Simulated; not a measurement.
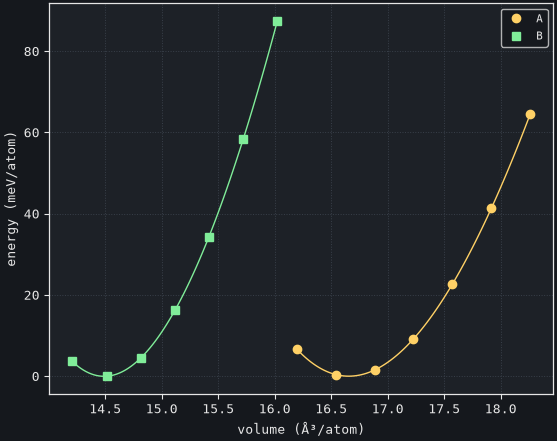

The figure compares two calculations of the energy against volume, each curve from its own zero. The first is for TiRh, space group Pm-3m (No. 221).

The cell holds 2 atoms.

How it was computed, with an electronic-structure code: plane-wave DFT, no spin polarisation; energies at scaled volumes of the given cell, shape and fractions fixed, counted from the fit's minimum, third-order Birch-Murnaghan fit. Level: PBEsol.

```tsv
setting	value
k mesh	9×9×9
occupations	Fermi–Dirac
smearing width	0.05 eV
potentials	built-in PAW
wave cutoff	420 eV
density cutoff	1680 eV
```

In the second, Rh is replaced by Au on all its sites, which gives TiAu in the same structure. The second calculation uses k mesh 8×8×8.

Q: Which of A and B is the second calculation, and what did the change do?

A: A. The equilibrium volume rises from 14.49 to 16.66 Å³/atom (+15 %) and the bulk modulus falls from 208 to 160 GPa (−23 %).

For TiAu, limits of the calculation: spin-orbit coupling left out, heavy elements.

V0 and the bulk modulus come from third-order Birch–Murnaghan fits.

Of two timed runs behind this (PBEsol equation of state; inputs of 2 atoms), the shorter took 8.7 s of wall time and the longer 14 s, on one thread of Intel Xeon at 2.3 GHz. The hosts were shared with other jobs. The program was a development build.
